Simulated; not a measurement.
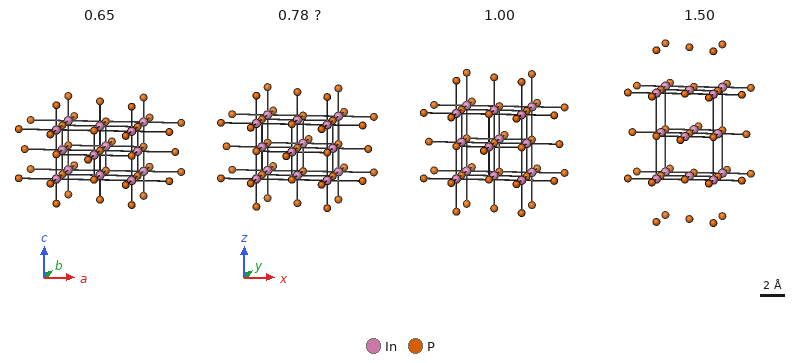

Crystalline InP (Fm-3m): the ratio of the cell's length along z to its lengths across, counted as 1 for the reference, is changed at fixed volume (a tetragonal or Bain path), with the atoms kept at their fractional coordinates. x, y and z are the Cartesian axes of the input. Style: ball-and-stick. Shown: the conventional cell (4 times the calculation's cell), along the b axis, with a slight tilt. Lengths and directions refer to the drawn axes.

These are results of an electronic-structure code, DFT PBE, scalar-relativistic, plane waves, PAW, not measurements. (plane-wave cutoff 420 eV; k-point mesh 20 × 20 × 20; occupations gaussian; smearing width 0.15 eV; no spin polarisation). Energies (free energies at the smearing named) are counted from the relaxed crystal.

```csv
axial ratio over its reference value,energy change (meV/atom)
0.650,1580
0.707,913
0.780,?
0.850,156
0.920,37
0.960,8
1.000,0
1.050,11
1.100,37
1.200,126
1.300,254
1.414,440
1.500,612
```

**One row is withheld. What is its energy?**

A straight line between the two neighbours gives 527 meV/atom. A cubic through the four nearest rows (0.650, 0.707, 0.850, 0.920) gives, with Lagrange weights, (−0.2324)(1580) + (0.7338)(913) + (0.6636)(156) + (−0.1650)(37) = 400 meV/atom. The calculation gives 409 meV/atom, so the cubic is 9 meV/atom too low and the straight line 118 meV/atom too high, as the curve bends upwards here.

The whole profile:

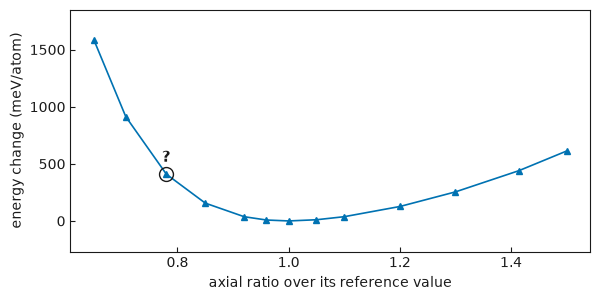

Run times: 12 of the runs behind this (PBE single point; inputs of 2 atoms) took 8.4 to 26 s of wall time each (median 20 s), on one thread of Arm Neoverse V1. Launch command: `dft run input.yaml --threads 1 --pin off --max-ram 2560MiB --backend cpu --events-out ev --progress --plain --runs-dir out`. The hosts were shared with other jobs. The program was a development build.
